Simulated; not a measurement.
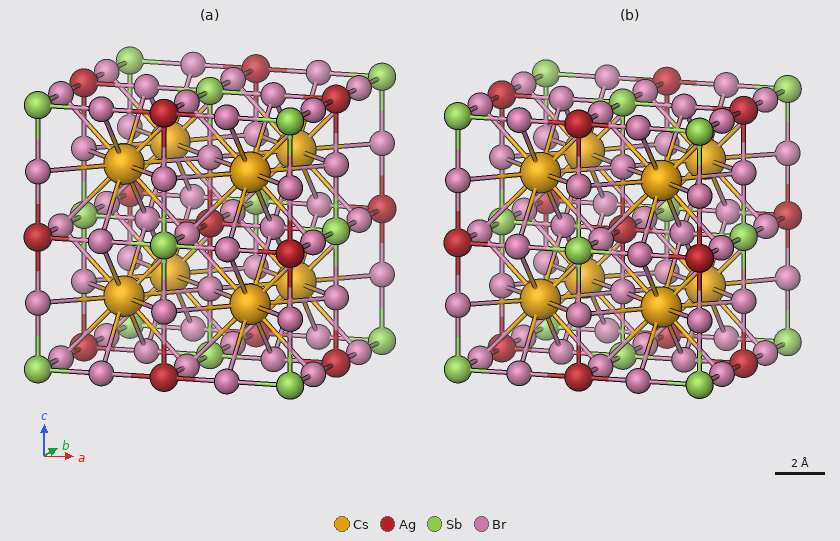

Left: solid Cs$_{2}$AgSbBr$_{6}$ (set up in Fm-3m). Right: the same structure after one change, at the same scale. The picture is a ball-and-stick view of the conventional cell (4 times the calculation's cell), seen slightly off an axis. Lengths and directions refer to the drawn axes.

These are results of an electronic-structure code, DFT PBEsol, scalar-relativistic, plane waves, PAW, not measurements. Settings: plane-wave cutoff 420 eV; k-point mesh 4 × 4 × 4; occupations gaussian; smearing width 0.02 eV; no spin polarisation.

### What was changed?

The volume is changed by −12.0 %. The atoms are relaxed in that cell.

### What does the change do?

Energy change: +55.1 meV per atom. Pressure: 0.0 GPa before, 4.9 GPa after. Cell: a = b = c 11.082 → 10.620 Å (−4.2 %). Volume −12.0 %. The largest moves relative to the cell, 0.023 Å, are those of Br atoms. Sb and Cs and Ag stay in place. Among the bonded contacts that change: Br–Cs 3.918 → 3.755 Å, Ag–Br 2.754 → 2.616 Å, Br–Sb 2.787 → 2.694 Å. The space group stays Fm-3m (No. 225).

Wall-clock times with 10 atoms in the input: PBEsol relaxation, 12 s; PBEsol cell relaxation, 30 s. They ran on 2 threads of Intel Xeon Platinum 8375C (Ice Lake). This isn't a like-for-like benchmark. The hosts were shared, and the program was a development build.
